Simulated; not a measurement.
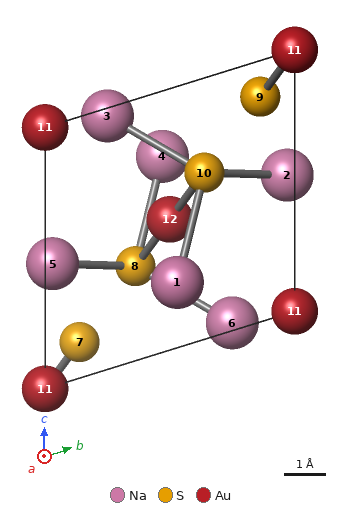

Starting structure of a crystal of Na$_{3}$AuS$_{2}$ (set up in R-3c). A ball-and-stick model of the cell of the calculation, seen along the a axis.

Method: DFT PBE, scalar-relativistic, plane waves, PAW.

Input
```yaml
crystal:
  lattice:
    - [3.8115, 2.200570551, 5.5573333333]
    - [-3.8115, 2.200570551, 5.5573333333]
    - [0.0, -4.401141102, 5.5573333333]
  atoms:
    - { symbol: Na, position: [0.97, 0.53, 0.25] }
    - { symbol: Na, position: [0.25, 0.97, 0.53] }
    - { symbol: Na, position: [0.53, 0.25, 0.97] }
    - { symbol: Na, position: [0.03, 0.47, 0.75] }
    - { symbol: Na, position: [0.75, 0.03, 0.47] }
    - { symbol: Na, position: [0.47, 0.75, 0.03] }
    - { symbol: S, position: [0.138, 0.138, 0.138] }
    - { symbol: S, position: [0.362, 0.362, 0.362] }
    - { symbol: S, position: [0.862, 0.862, 0.862] }
    - { symbol: S, position: [0.638, 0.638, 0.638] }
    - { symbol: Au, position: [0.0, 0.0, 0.0] }
    - { symbol: Au, position: [0.5, 0.5, 0.5] }
basis:
  ecutwfc: 420
kpoints:
  mp_grid: { grid: [6, 6, 6] }
hamiltonian:
  xc: pbe
scf:
  occupations: { method: gaussian, width: 0.02 }
output:
  forces: true
  stress: true
  eigenvalues: true
relax:
  adjacent_minimum: "off"
  f_tol: 0.005
  max_steps: 80
  cell: { stress_tol: 0.05 }
```

Launched with:
```bash
dft run input.yaml --threads 2 --pin off --max-ram 5120MiB --backend cpu --events-out ev --progress --plain --runs-dir out
```

What does the optimiser find from here?

The largest moves relative to the cell, 0.029 Å, are those of Na1, Na2, Na3, Na4, Na5 and Na6. Na3 goes along [1 0 −1]. By element the largest moves are Na 0.029 Å, S 0.008 Å. Au stays in place. Cell: a = b = c 7.089 → 7.145 Å (+0.8 %), α 65.0° → 65.4°, β 65.0° → 65.4°, γ 65.0° → 65.4°. Volume +3.0 %. Near-neighbour distances that change, for instance: Na1–S7 2.836 → 2.879 Å, Na1–S10 2.913 → 2.933 Å, S10–Au12 2.301 → 2.320 Å. The space group stays R-3c (No. 167). The energy falls by 2.7 meV per atom in 2 accepted moves (3 points after the start). The largest force component goes from 0.19 to 0.0035 eV/Å. The pressure goes from 1.12 to 0.00 GPa. At 1 point the geometry stayed and the basis and grid were re-selected for the new cell (energy shift of less than 0.05 meV per atom at most each time).

Step by step:

| step | E − E(0), meV/atom | largest force component, eV/Å | pressure, GPa | volume, Å³/atom | note |
| --- | --- | --- | --- | --- | --- |
| 0 | 0.00 | 0.1903 | 1.12 | 23.306 |  |
| 1 | -2.53 | 0.0167 | 0.22 | 23.819 |  |
| 2 | -2.68 | 0.0034 | 0.00 | 24.013 |  |
| 3 | -2.72 | 0.0035 | 0.00 | 24.013 | same geometry, new basis |

The end point in the same view:

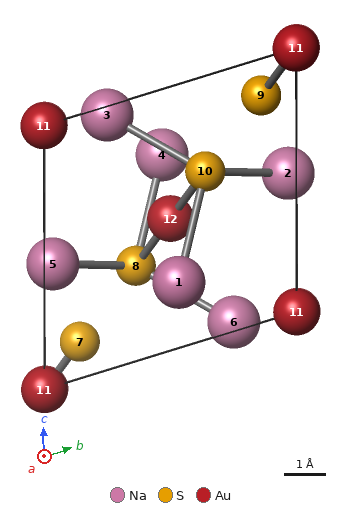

Run time: the PBE cell relaxation behind this (12 atoms in its input) needed 79 s of wall time on 2 threads of Arm Neoverse V2. The host was shared with other jobs. The program was a development build.
